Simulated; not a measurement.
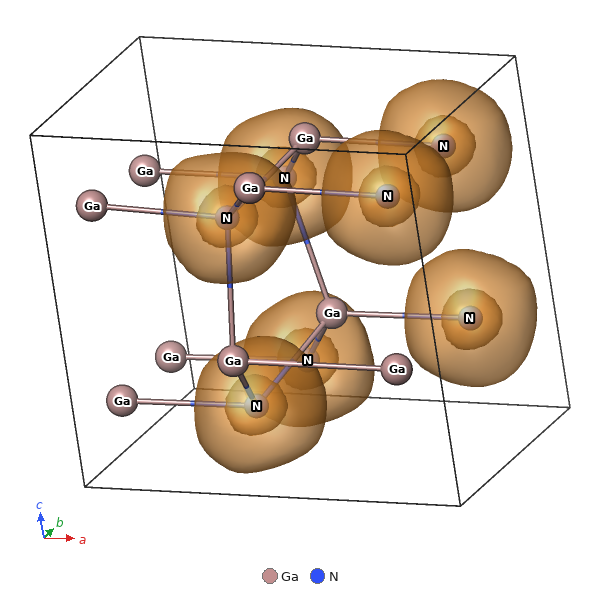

Ga₉N₇ (cell with a defect). Isosurface of the ELF at 0.65 (orange), seen slightly off an axis. Core shells and regions of very low density are left out. Sticks mark near contacts.

Method: DFT PBE, scalar-relativistic, plane waves, PAW.

In a PAW calculation such maps are meaningful between the atoms, not at the nuclei.

```yaml
crystal:
  lattice:
    - [0.00000, 0.00000, 5.24317]
    - [3.21837, 5.57438, 0.00000]
    - [-6.43674, 0.00000, 0.00000]
  atoms:
    - { symbol: Ga, position: [0.39544, 0.16667, 0.33333] }
    - { symbol: Ga, position: [0.51217, 0.16434, 0.83217] }
    - { symbol: Ga, position: [0.51217, 0.66783, 0.33566] }
    - { symbol: Ga, position: [0.51217, 0.66783, 0.83217] }
    - { symbol: Ga, position: [0.01904, 0.35148, 0.70295] }
    - { symbol: Ga, position: [0.01904, 0.35148, 0.14852] }
    - { symbol: Ga, position: [0.01428, 0.83333, 0.66667] }
    - { symbol: Ga, position: [0.01904, 0.79705, 0.14852] }
    - { symbol: Ga, position: [0.82998, 0.16667, 0.33333] }
    - { symbol: N, position: [0.88082, 0.15959, 0.82980] }
    - { symbol: N, position: [0.88082, 0.67020, 0.34041] }
    - { symbol: N, position: [0.88082, 0.67020, 0.82980] }
    - { symbol: N, position: [0.37929, 0.34495, 0.68991] }
    - { symbol: N, position: [0.37929, 0.34495, 0.15505] }
    - { symbol: N, position: [0.38634, 0.83333, 0.66667] }
    - { symbol: N, position: [0.37929, 0.81009, 0.15505] }
```

### Where are the electrons localised?

The ELF exceeds this value in seven regions wrapped around N (the valence shell of each), counted in one cell of 16 atoms. Regions shared between cells count once.

Values along some short contacts:
Ga–N (1.89 Å): the ELF peaks at about 0.85 in the valence shell of N, 0.6 Å from its nucleus, and is about 0.50 at the midpoint. Ga–Ga (2.28 Å): the ELF reaches about 0.60 near the midpoint.

### Metal or insulator at this level of theory?

It is metallic or semimetallic at this level of theory: no gap opens.

Cost: a run of the PBE relaxation behind this (16 atoms in its input) took 45 s on 4 threads of Arm Neoverse V2, with a peak memory of 0.73 GiB. Command: `dft run input.yaml --threads 4 --pin off --max-ram 8192MiB --backend cpu --events-out ev --progress --plain --runs-dir out`. The host was shared with other jobs. The program was a development build.
